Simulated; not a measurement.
One cell, run at 4 values of the k-point mesh.
ZnAg (Pm-3m, 2 atoms in the cell); the program, DFT, r2SCAN, PAW with the program's default frozen-core files, scalar-relativistic; cutoff 500 eV, Fermi–Dirac smearing of 0.05 eV.
ΔE is the free energy less its value at the densest setting, 17×17×17.
Dashed lines or grey bands mark the tolerance: 1 meV/atom and 0.1 GPa.
On logarithmic panels, open markers lie below the reference value and filled ones above.
Values: 4×4×4, 6×6×6, 9×9×9 and 17×17×17.

> How do the results converge (to 1 meV/atom and 0.1 GPa)?

The free energy at the last setting but one, 9×9×9, is still more than 1 meV/atom from the densest setting's value, so the scan doesn't show it converged. It is off by 25 meV/atom at 4×4×4, 38 meV/atom at 6×6×6 and 5.1 meV/atom at 9×9×9. The pressure at the last setting but one, 9×9×9, is still more than 0.1 GPa from the densest setting's value, so the scan doesn't show it converged. It is −1.15 GPa at 4×4×4, 0.37 GPa at 6×6×6, −0.00 GPa at 9×9×9 and −0.19 GPa at 17×17×17.

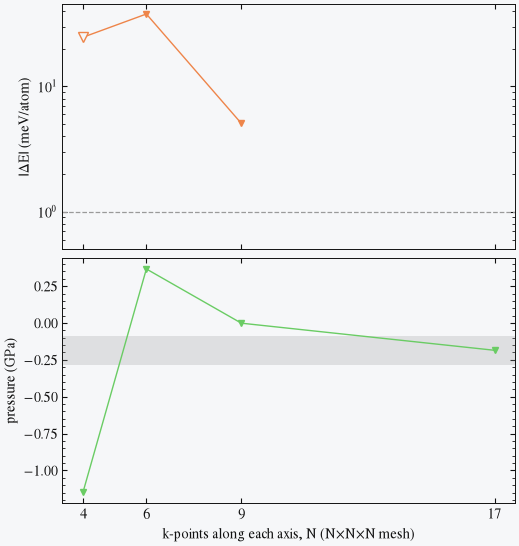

Time and hardware: 4 timed runs behind this (inputs of 2 atoms) took 2.8 to 9.2 s of wall time each, on one thread (processor not recorded). The program was a development build.
